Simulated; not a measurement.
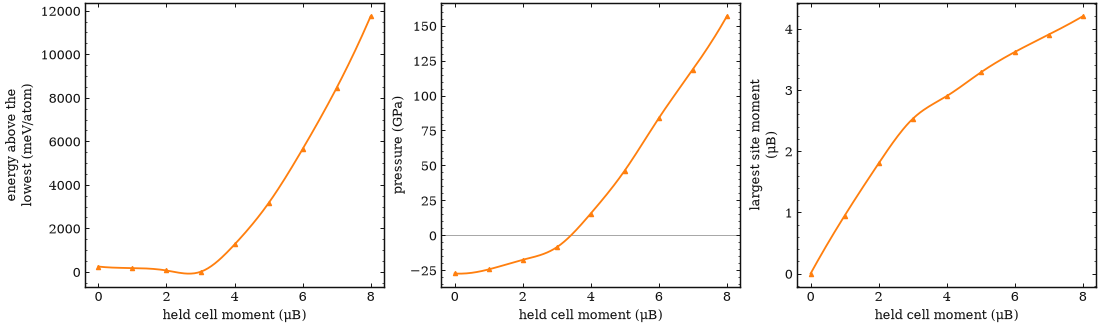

The plot gives the computed energy above the lowest, pressure and largest site moment against held cell moment for CoO, space group R-3m (No. 166).

Cell as given: a = 2.996 Å, b = 2.996 Å, c = 2.996 Å, α = 60.33°, β = 60.33°, γ = 60.33°; 2 atoms.

How it was computed, with an electronic-structure code: fixed-spin-moment curve at fixed atoms: the total collinear moment of the cell is held, energies count from the lowest point of the curve, pressure is positive in compression; plane-wave DFT of a periodic cell. Level: PBEsol, collinear spin.

- cell charge: 0 e
- exact exchange fraction: 0
- potentials: PAW default
- wave cutoff: 420 eV
- k mesh: 18x18x18
- k shift: none
- occupation rule: Gaussian
- occupation width: 0.1 eV

Give the values behind the plot as a table.

```csv
held cell moment (μB),energy above the lowest (meV/atom),pressure (GPa),largest site moment (μB)
0,242,-27,0.000
1,173,-24,0.946
2,61,-18,1.800
3,0,-9,2.527
4,1256,16,2.899
5,3156,46,3.285
6,5641,84,3.619
7,8452,119,3.904
8,11745,157,4.203
```

Limits of the calculation: one run started without moments.

Cost: 9 timed runs behind this (PBEsol single point; inputs of 2 atoms) took 15 to 38 s of wall time each (median 33 s), on one thread of AMD EPYC 7R43 (Zen 3). Launch command: `dft run input.yaml --threads 1 --pin off --max-ram 2560MiB --backend cpu --events-out ev --progress --plain --runs-dir out`. The hosts were shared, and the program was a development build.
